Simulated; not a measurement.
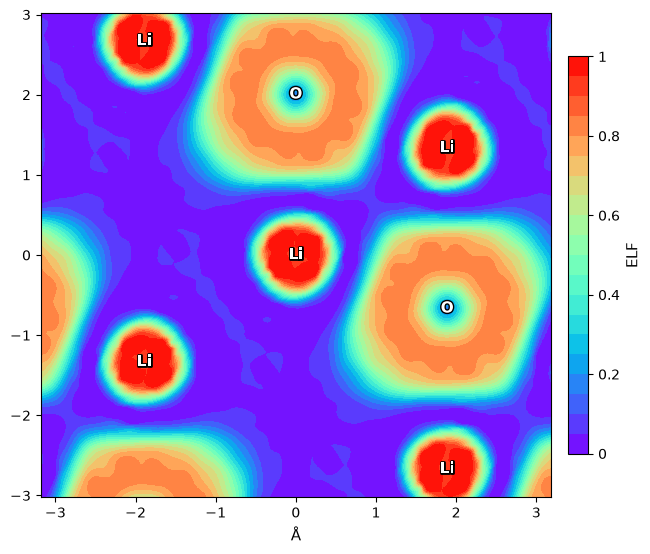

Figure. Li2O. ELF on the (010) plane of the calculation cell.

Space group Fm-3m.

Theory: DFT PBE, scalar-relativistic, plane waves, PAW.

### Interpret the plot.

- The plane passes through Li and O nuclei.
- Li–O (2.00 Å): the ELF peaks at about 0.80 in the valence shell of O, 0.6 Å from its nucleus, and falls to about 0 next to Li: a largely ionic contact.
- The features right at Li lie inside the PAW spheres, where the map follows smoothed inner orbitals and isn't to be read closely.

### Metal or insulator at this level of theory?

It is gapped, with a Kohn–Sham gap of 5.0 eV on the k-point mesh, an upper bound to the gap of this method.

Cost: a run of the PBE single point behind this (18 atoms in its input) took 12 s (wall time) on 2 threads of Intel Xeon at 2.5 GHz (Skylake/Cascade Lake), with a peak memory of 0.44 GiB. The host was shared, and the program was a development build.
